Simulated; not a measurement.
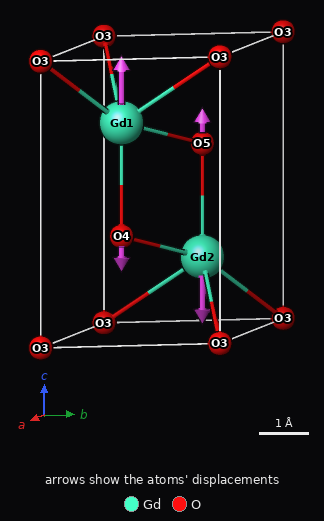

Lattice vibrations of a crystal of Gd2O3, space group P-3m1 (No. 164), at the zone centre. The optical levels lie at 98 (×2), 178, 183 (×2), 202, 406 (×2), 430, 450 (×2), 452 cm⁻¹. One mode is drawn. Displacements are drawn as pink arrows; their common scale and sign are arbitrary. The picture is a ball-and-stick view of the cell of the calculation, seen slightly off an axis.

The calculation used DFT PBE, scalar-relativistic, plane waves, PAW. Set-up: plane-wave cutoff 420 eV; k-point mesh 6 × 6 × 4; occupations gaussian; smearing width 0.02 eV; collinear spin.

Frequencies are those without the non-analytic (LO–TO) term.

To which level does it belong?

The level at 178 cm⁻¹. This is the A₁g mode, optical level 2 of 8, counted from below, Raman-active by symmetry. The O (1a) atoms stay at rest; all motion is along c; atoms of one kind move against one another, with no net shift of any sublattice; it stretches the Gd–O bonds (2.36 Å); the kinetic energy is shared as Gd 97 %, O 3 %.

Time and hardware: the PBE phonon run behind this took 6.1 min (wall time) on one thread of AMD EPYC 9R45 (Zen 5), with a peak memory of 1.7 GiB. Launch command: `dft run input.yaml --threads 1 --pin off --max-ram 2560MiB --backend cpu --events-out ev --progress --plain --runs-dir out`. The host was shared, and the program was a development build.
